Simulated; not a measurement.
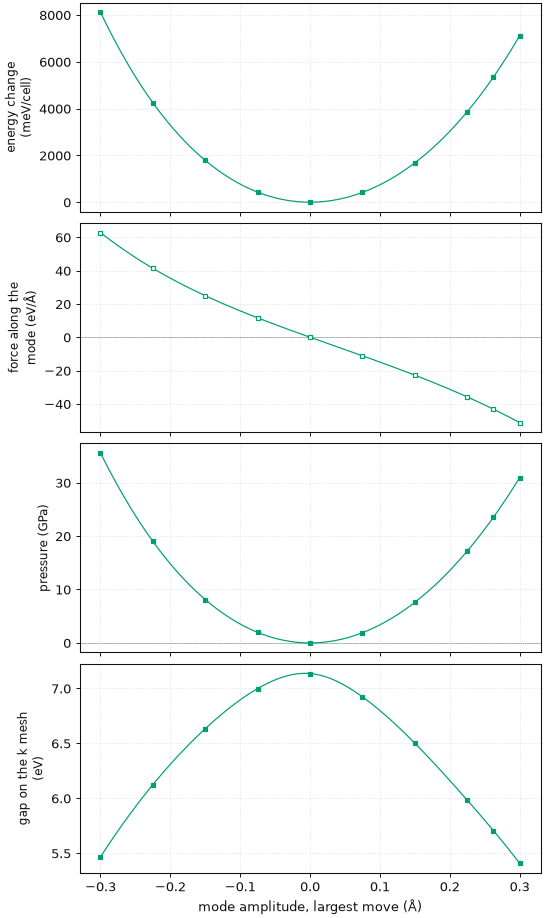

How it was computed, with an electronic-structure code: a normal mode of the cell frozen into a crystal at growing amplitude, by plane-wave density functional theory with PAW datasets, free energies less that of the undisturbed cell, pressure positive in compression; scalar-relativistic. Level: r2SCAN, no spin polarisation.

wave cutoff 500 eV; k mesh 6×6×6; occupations Gaussian; smearing width 0.05 eV; k shift (0, 0, 0) (mesh steps); start relaxed.

Starting cell:
```
CELL_PARAMETERS angstrom
2.37957 1.37385 4.33164
-2.37957 1.37385 4.33164
0.00000 -2.74769 4.33164
ATOMIC_POSITIONS crystal
Al 0.85192 0.85192 0.85192
Al 0.64808 0.64808 0.64808
Al 0.14808 0.14808 0.14808
Al 0.35192 0.35192 0.35192
O 0.05639 0.44361 0.75000
O 0.75000 0.05639 0.44361
O 0.44361 0.75000 0.05639
O 0.94361 0.55639 0.25000
O 0.25000 0.94361 0.55639
O 0.55639 0.25000 0.94361
```

Displacement pattern for amplitude 1 (x, y, z for each atom, in the order of the cell):
```tsv
atom	x	y	z
Al1	-0.10	-0.13	0.00
Al2	-0.10	0.13	0.00
Al3	0.10	0.13	0.00
Al4	0.10	-0.13	0.00
O5	0.40	0.00	0.00
O6	-0.56	-0.55	-0.62
O7	-0.56	0.55	0.62
O8	-0.40	0.00	0.00
O9	0.56	0.55	0.62
O10	0.56	-0.55	-0.62
```

Energy change, force along the mode, pressure and gap on the k mesh against mode amplitude for Al₂O₃, space group R-3c (No. 167).

The energy rises on both sides of the starting structure, which is therefore the lowest of these points. The energy change is 8113.1 meV/cell at mode amplitude −0.3000 Å and 7109.1 meV/cell at 0.3000 Å; the lowest computed point is at mode amplitude 0.0000 Å (0.0 meV/cell). The force along the mode falls from 63 eV/Å at mode amplitude −0.3000 Å to −51 eV/Å at 0.3000 Å, and changes sign near 0.000 Å. The pressure goes from 35.6 GPa at mode amplitude −0.3000 Å to 30.9 GPa at 0.3000 Å, not monotonically, with a low of 0.0 GPa at 0.0000 Å. The gap on the k mesh stays open and runs from 5.466 eV at mode amplitude −0.3000 Å to 5.408 eV at 0.3000 Å, with its largest value, 7.135 eV, at 0.0000 Å.

Run times: 10 of the runs behind this (r2SCAN single point; inputs of 10 atoms) took 3.2 to 6.3 s of wall time each (median 5.2 s), on 2 threads of AMD EPYC 9R45 (Zen 5). Launch command: `dft run input.yaml --threads 2 --pin off --max-ram 5120MiB --backend cpu --events-out ev --progress --plain --runs-dir out`. The hosts were shared with other jobs. The program was a development build.
